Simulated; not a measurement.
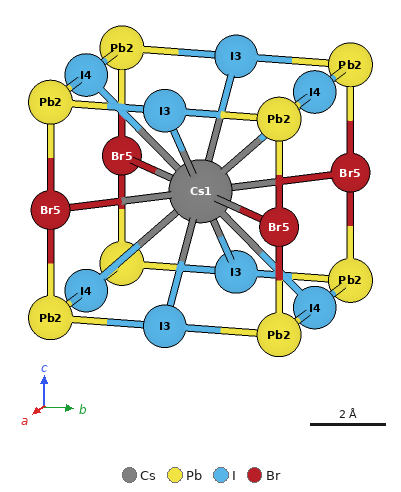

*The structure (ball-and-stick view of the cell of the calculation, seen slightly off an axis; atoms are numbered from 1 in the order of the input). An atom can appear more than once, as a periodic image.*

Band-structure calculation, with input and output: CsPbI2Br (part 1 of 2)

The run: band-structure calculation of CsPbI2Br (P4/mmm, 5 atoms in the cell). Method and program: DFT, PBE, plane waves, PAW, no spin polarisation.

The structure derives from a Materials Project entry. The geometry comes from this level: r2SCAN (a point of a series of strains). It belongs to a series of runs on one base structure; here: biaxial_xy strain +0.4%. Figures and captions count atoms from 1; the log counts them from 0 in places.

## Input file
```yaml
crystal:
  lattice:
    - [6.3905788231, 0.0, 0.0]
    - [0.0, 6.3905788231, 0.0]
    - [0.0, 0.0, 5.9242421599]
  atoms:
    - { symbol: Cs, position: [0.5, 0.5, 0.5] }
    - { symbol: Pb, position: [0.0, 0.0, 0.0] }
    - { symbol: I, position: [0.0, 0.5, 0.0] }
    - { symbol: I, position: [0.5, 0.0, 0.0] }
    - { symbol: Br, position: [0.0, 0.0, 0.5] }
kpoints:
  mp_grid: { grid: [4, 4, 4] }
  band_path:
    path:
      - [0.0, 0.0, 0.0]
      - [0.0, 0.5, 0.0]
      - [0.5, 0.5, 0.0]
      - [0.0, 0.0, 0.5]
      - [0.0, 0.5, 0.5]
      - [0.5, 0.5, 0.5]
    npoints: 1
hamiltonian:
  xc: pbe
scf:
  occupations: { method: fermi_dirac, width: 0.02 }
  n_extra_bands: 5
output:
  forces: true
  stress: true
  eigenvalues: true
  write_density: true
  write_potential: true
  elf: true
  volumetric_format: npy
```

Machine: 4 threads of Arm Neoverse V1, 24 GiB of memory available, shared host.

Launched with:
```bash
dft run input.yaml --threads 4 --pin off --max-ram 4608MiB --backend cpu --events-out ev --progress --plain --runs-dir out
```

## The program's output
```
scf.n_extra_bands = 5 over 32 filled bands (N_el = 64.0): the run solves 37 bands
Engine: dft, aarch64-unknown-linux-gnu
Pseudopotentials: kind: paw
Pseudopotential: Cs, paw, valence charge 9, recommended cutoff 420 eV (normal), Cs.paw
Pseudopotential: Pb, paw, valence charge 14, recommended cutoff 420 eV (normal), Pb.paw
Pseudopotential: I, paw, valence charge 17, recommended cutoff 420 eV (normal), I.paw
Pseudopotential: Br, paw, valence charge 7, recommended cutoff 420 eV (normal), Br.paw
Functional definition: PBE
  parameter kappa = 0.804
  parameter beta = 0.06672455060314922
  exchange = pbe_x(kappa = kappa, mu = beta*pi^2/3)
  correlation = pbe_c(beta = beta)
Crystal: 5 atoms, lattice volume = 241.943 Å³
Basis set: ecut = 420 eV, 4679 PW (Γ), exchange–correlation on 90×90×80 points (8 copies of the dense FFT grid, shifted against one another)
Bands: 37, of which v1, the nominal top of the filled ones, is band 32 counted from 1 (31 counted from 0)
Symmetry: 16 space group operations
Space group: P4/mmm (ITA 123), of the structure as read, at distance tolerance 6.2e-5 Å
k-points: 18 of 64
Non-local potential: Cs, projectors of the file, l = 0: 3, l = 1: 2, l = 2: 2, l = 3: 2
Non-local potential: Pb, projectors of the file, l = 0: 2, l = 1: 2, l = 2: 2, l = 3: 2
Non-local potential: I, projectors of the file, l = 0: 2, l = 1: 2, l = 2: 2, l = 3: 2
Non-local potential: Br, projectors of the file, l = 0: 2, l = 1: 2, l = 2: 2
PAW form: soft (Blöchl's): semilocal exchange-correlation on the pseudo side does not see the compensation charge
PAW one-centre angular grid: Cs, 194 points (default); XC on 64 Gauss nodes
PAW one-centre angular grid: Pb, 590 points (default); XC on 64 Gauss nodes
PAW one-centre angular grid: I, 590 points (default); XC on 64 Gauss nodes
PAW one-centre angular grid: Br, 110 points (default); XC on 64 Gauss nodes
Initial density: superposition of atomic densities (neutral atoms: chi_scale 0, normalization atom), corrected by the library's trained network
Initial wavefunctions: pseudopotential atomic-orbital guess
Functional: x = pbe(κ = 0.804, μ = 0.2195149727645171), c = pbe(β = 0.06672455060314922)
SCF iter   1: F=—  HF=-35391.707690 eV  |F-HF|=—  |Δ(HF+E_count)|=         —  Δρ=6.64e-4  dr2=2.69e-3  ethr=1.77e-3  ⟨swp⟩=10.5  Hψ=3239  notcnv=0
preconditioner: auto → Resta (q_TF=auto, 2.186 Å⁻¹)  ε∞=3.1  [insulator: Δε(μ)=1.445 eV  Ē_g=9.406 eV  σ=0.020 eV  W_gap=1.00  n_scr=32 (ndim 8)  ℏωp=13.5 eV  f_vac=0.142  D(μ)=0.00/eV (n_scr^D=0)  ε∞_Penn≈3.1]
SCF iter   2: F=—  HF=-35391.706249 eV  |F-HF|=—  |Δ(HF+E_count)|=   1.44e-3  Δρ=3.57e-4  dr2=6.30e-4  ethr=4.20e-6  ⟨swp⟩=3.1  Hψ=1544  notcnv=0  defer=18
SCF iter   3: F=—  HF=-35391.706299 eV  |F-HF|=—  |Δ(HF+E_count)|=   5.00e-5  Δρ=1.36e-4  dr2=9.67e-5  ethr=9.84e-7  ⟨swp⟩=2.8  Hψ=1215  notcnv=0  defer=18
SCF iter   4: F=—  HF=-35391.706268 eV  |F-HF|=—  |Δ(HF+E_count)|=   3.08e-5  Δρ=5.47e-5  dr2=1.90e-5  ethr=1.51e-7  ⟨swp⟩=2.1  Hψ=857  notcnv=0  defer=18
SCF iter   5: F=—  HF=-35391.706276 eV  |F-HF|=—  |Δ(HF+E_count)|=   8.53e-6  Δρ=1.37e-5  dr2=7.14e-7  ethr=2.97e-8  ⟨swp⟩=2.1  Hψ=937  notcnv=0  defer=18
SCF iter   6: F=-35391.706277 eV  HF=-35391.706277 eV  |F-HF|=5.79e-8  |Δ(HF+E_count)|=   8.89e-7  Δρ=3.68e-6  dr2=4.87e-8  ethr=1.56e-10  ⟨swp⟩=16.7  Hψ=5775  notcnv=0
SCF 1 converged in 6 iterations: F = -35391.706277 eV  dr2 = 4.87e-8
  greatest PAW one-centre occupation: 0.999 electrons in one spin orbital (limit 2), on the I atom at site 3 (counted from 0), in its partial waves of l = 2
```

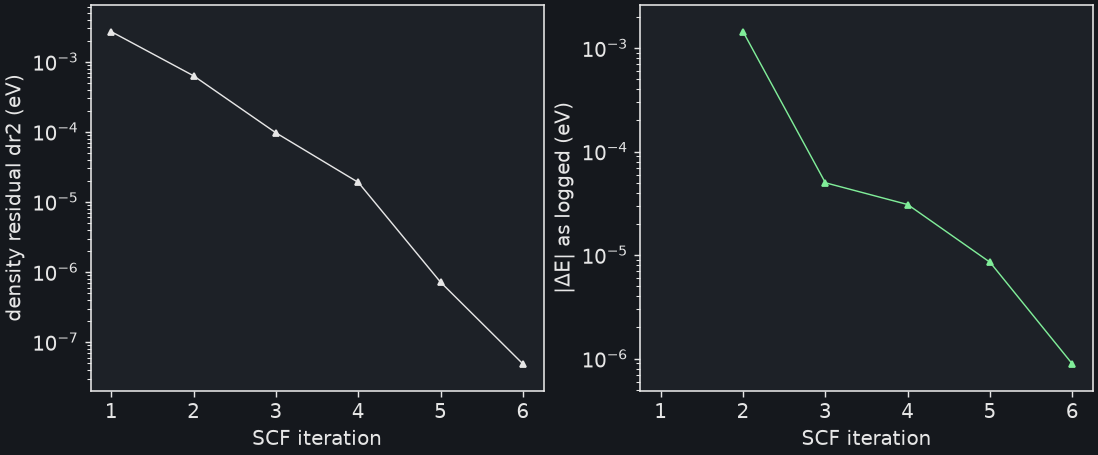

*Convergence of the self-consistent field: density residual dr2 and size of the energy change against the SCF iteration.*

The residual falls at every step.

```
NSCF: frozen V_eff on 6 k-points
SCF converged after 6 iterations
Free energy (F): -35391.706277 eV
Harris-Foulkes:  -35391.706277 eV  (|F-HF|=5.79e-8)
Internal energy: -35391.706277 eV  (E = F + TS)
E sigma→0 (E₀):  -35391.706277 eV
Fermi energy:    4.369492 eV
--- Per-component energies (eV) ---
  E_band       = -1030.153726
  E_kinetic    = 938.708776
  E_local      = -7075.694030  (includes V_loc(G=0)·N_el)
  E_nonlocal   = 269.240394
  E_hartree    = 3326.742062
  E_xc         = -915.659278
  E_vxc        = -619.172479  (∫ρ·V_xc dr)
  E_paw        = -27349.430719  (= ΣΔE_a)
  E_vpaw       = -1196.726562  (= ΣTr[D̂ρ^β])
  E_aug_tail   = 0.000060  (compensation charges beyond the density's cutoff)
  E_ewald      = -4585.613542
  E_smearing   = -0.000000  (= −TS)
  E_closure    = -0.000000  (closes the sum)
  Σ components = -35391.706277   (vs F -35391.706277, Δ=0.00e0)
--- Forces (eV/Å), atoms counted from 1 ---
  atom   1  Cs     0.00000000    -0.00000000     0.00000000
  atom   2  Pb     0.00000000     0.00000000     0.00000000
  atom   3  I      0.00000000     0.00000000     0.00000000
  atom   4  I      0.00000000     0.00000000     0.00000000
  atom   5  Br    -0.00000000    -0.00000000     0.00000000
  max |Σ_I F_I| component: 6.02e-29 eV/Å
--- Stress (GPa, compression-positive) ---
        0.308603       0.000000       0.000000
        0.000000       0.308603       0.000000
        0.000000       0.000000       0.512643
  P = ⅓ Tr σ = 0.3766 GPa (3.766 kbar)
--- Band table (eV; the first three rows and the last of 18) ---
  k-point 0: bands = ["-40.4839", "-40.4837", "-40.4525", "-40.4521", "-40.4476", "-40.4476", "-40.3615", "-40.3615", "-40.3608", "-40.3607", "-17.7147", "-13.0790", "-13.0509", "-12.9996", "-12.9821", "-12.9821", "-10.2794", "-8.2727", "-7.8509", "-4.5019", "-4.5001", "-4.5001", "-3.2248", "-0.1563", "0.1269", "0.1269", "2.0608", "2.0608", "2.3275", "2.3453", "2.3645", "2.3645", "6.7870", "7.6644", "8.0837", "8.2506", "8.4689"]
  k-point 1: bands = ["-40.4839", "-40.4838", "-40.4525", "-40.4521", "-40.4476", "-40.4476", "-40.3616", "-40.3616", "-40.3608", "-40.3607", "-17.7144", "-13.0536", "-13.0509", "-12.9996", "-12.9825", "-12.9825", "-10.2877", "-8.3203", "-7.8483", "-4.4995", "-4.4955", "-4.4955", "-3.6013", "0.2022", "0.2022", "0.8143", "1.9302", "1.9302", "2.2104", "2.2383", "2.3206", "2.3206", "7.4159", "7.8736", "8.1264", "8.4790", "8.6416"]
  k-point 2: bands = ["-40.4839", "-40.4838", "-40.4525", "-40.4521", "-40.4476", "-40.4476", "-40.3615", "-40.3615", "-40.3608", "-40.3607", "-17.7140", "-13.0509", "-13.0275", "-12.9996", "-12.9829", "-12.9829", "-10.2965", "-8.3687", "-7.8457", "-4.5006", "-4.4909", "-4.4909", "-3.8677", "0.2887", "0.2887", "1.6209", "1.7891", "1.7891", "2.1390", "2.2792", "2.2792", "2.5101", "6.2167", "8.5214", "8.5578", "8.7762", "8.7762"]
  k-point 17: bands = ["-40.4838", "-40.4838", "-40.4523", "-40.4523", "-40.4476", "-40.4475", "-40.3616", "-40.3615", "-40.3608", "-40.3608", "-17.7136", "-13.0353", "-13.0221", "-13.0006", "-12.9834", "-12.9834", "-10.2949", "-8.0659", "-8.0659", "-4.8689", "-4.5378", "-4.5105", "-4.5105", "1.3614", "1.3614", "1.5084", "1.9182", "2.2294", "2.6353", "2.6353", "2.7722", "3.6558", "5.0970", "5.0970", "5.3306", "7.8148", "8.6799"]
```

## File bands.tsv
```
# k_distance	band_0	band_1	band_2	band_3	band_4	band_5	band_6	band_7	band_8	band_9	band_10	band_11	band_12	band_13	band_14	band_15	band_16	band_17	band_18	band_19	band_20	band_21	band_22	band_23	band_24	band_25	band_26	band_27	band_28	band_29	band_30	band_31	band_32	band_33	band_34	band_35	band_36
# fermi_ev = 4.369492
# lock_threshold_ev = 1e-6
# [0, 0, 0] at k_distance = 0.000000
# [0, 0.5, 0] at k_distance = 0.491598
# [0.5, 0.5, 0] at k_distance = 0.983195
# [0, 0, 0.5] at k_distance = 1.857580
# [0, 0.5, 0.5] at k_distance = 2.349177
# [0.5, 0.5, 0.5] at k_distance = 2.840775
# levels_relative_to = fermi_ev
# free_energy_ev = -35391.706277
# largest_residual_norms_ev = 8.165e-4 7.953e-4 7.423e-4 8.747e-4 1.027e-3 1.021e-3 1.335e-3 1.115e-3 8.974e-4 1.030e-3 7.922e-4 1.357e-3 1.292e-3 1.477e-3 1.223e-3 1.449e-3 1.355e-3 1.083e-3 1.561e-3 1.409e-3 7.642e-4 9.204e-4 2.445e-3 1.376e-3 1.250e-3 5.545e-4 8.442e-4 7.523e-4 7.610e-4 1.085e-3 1.843e-3 1.768e-3 8.835e-4 2.138e-3 1.444e-3 2.859e-3 1.971e-3
0.000000	-44.853357	-44.853242	-44.821954	-44.821598	-44.817060	-44.817060	-44.731041	-44.731041	-44.730335	-44.730234	-22.084213	-17.448485	-17.420425	-17.369106	-17.351570	-17.351570	-14.648911	-12.642150	-12.220430	-8.871366	-8.869627	-8.869627	-7.594297	-4.525821	-4.242627	-4.242627	-2.308660	-2.308660	-2.042020	-2.024150	-2.005017	-2.005017	2.417508	3.294911	3.714176	3.881135	4.099425
0.491598	-44.853302	-44.853267	-44.821787	-44.821786	-44.817071	-44.817060	-44.731052	-44.731042	-44.730288	-44.730285	-22.083954	-17.446769	-17.412234	-17.369593	-17.352036	-17.351582	-14.635340	-12.454506	-12.443158	-8.866317	-8.865839	-8.853522	-8.127687	-4.462295	-4.148594	-2.902152	-2.341449	-2.282858	-2.277231	-2.188257	-2.090806	-1.679592	1.524126	3.682304	4.242928	4.253244	4.367431
0.983195	-44.853267	-44.853267	-44.821781	-44.821781	-44.817077	-44.817041	-44.731058	-44.731024	-44.730284	-44.730284	-22.083716	-17.444110	-17.404822	-17.370054	-17.352032	-17.352032	-14.621332	-12.446876	-12.446876	-8.861972	-8.856319	-8.856319	-8.650158	-4.381749	-3.062121	-2.714246	-2.714246	-2.253179	-2.253179	-2.153191	-1.622171	-1.248739	1.189700	1.189700	4.146908	4.569063	4.748707
```

Cost: the PBE single point behind this (5 atoms in its input) took 4 s on 4 threads of Arm Neoverse V1. The machine was shared, and the program was a development build.
